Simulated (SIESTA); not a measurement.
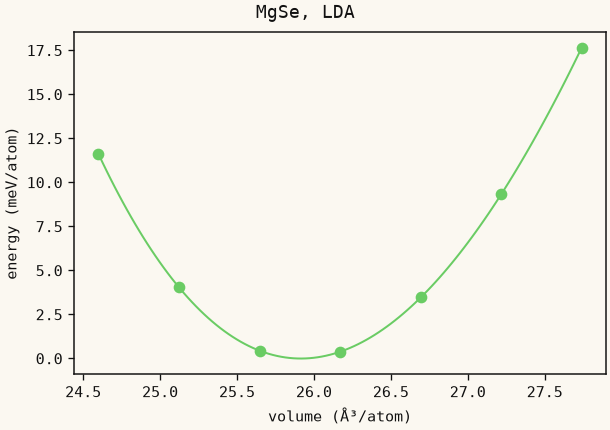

The plot gives the computed energy against volume for MgSe, space group F-43m (No. 216).

Starting cell:
```
Se Mg
1.0
     0.00000    2.96893    2.96893
     2.96893    0.00000    2.96893
     2.96893    2.96893    0.00000
Se Mg
1 1
Direct
  0.75000 0.75000 0.75000
  0.00000 0.00000 0.00000
```

Method: DFT in numerical atomic orbitals with pseudopotentials, no spin polarisation; energies at scaled volumes of the given cell, shape and fractions fixed, counted from the fit's minimum, third-order Birch-Murnaghan fit (SIESTA 5.4.2). Level: LDA.

k mesh 8×8×8; occupations Fermi–Dirac; smearing width 0.05 eV; potentials PseudoDojo 0.4 standard, converted to PSML, two zetas on semicore shells; program settings basis DZP, mesh cutoff 800 Ry.

This calculation gives: equilibrium volume 25.91 Å³/atom and bulk modulus 50.3 GPa.

Now Mg is replaced by Be on all its sites, which gives BeSe in the same structure. The second calculation uses k mesh 9×9×9. Predict the effect.

The equilibrium volume falls from 25.91 to 16.57 Å³/atom (−36 %) and the bulk modulus rises from 50.3 to 86.9 GPa (+73 %).

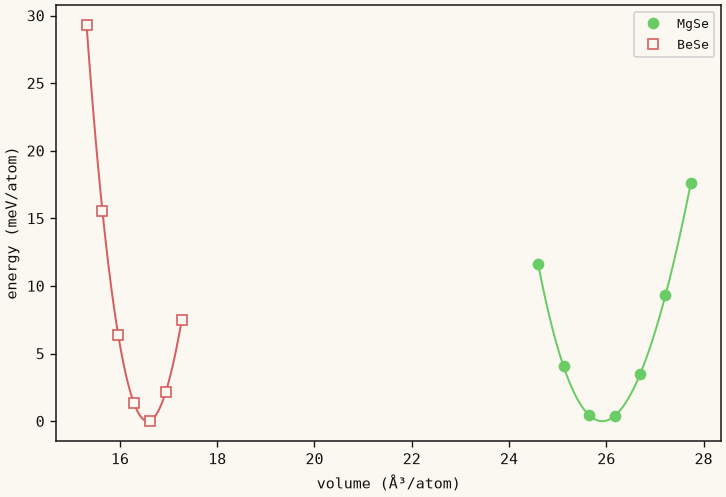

The two results together.

For MgSe, limits of the calculation: mulliken charges of long orbitals.

For BeSe, limits of the calculation: mulliken charges of long orbitals; short basis over semicore shells.

V0 and the bulk modulus come from third-order Birch–Murnaghan fits.

Time and hardware: of two timed runs behind this (LDA equation of state; inputs of 2 atoms), the shorter needed 2.5 min of wall time and the longer 9 min, on one thread of Intel Xeon Platinum 8488C (Sapphire Rapids) or Intel Xeon at 2.5 GHz (Skylake/Cascade Lake). The hosts were shared, so the times are rough.
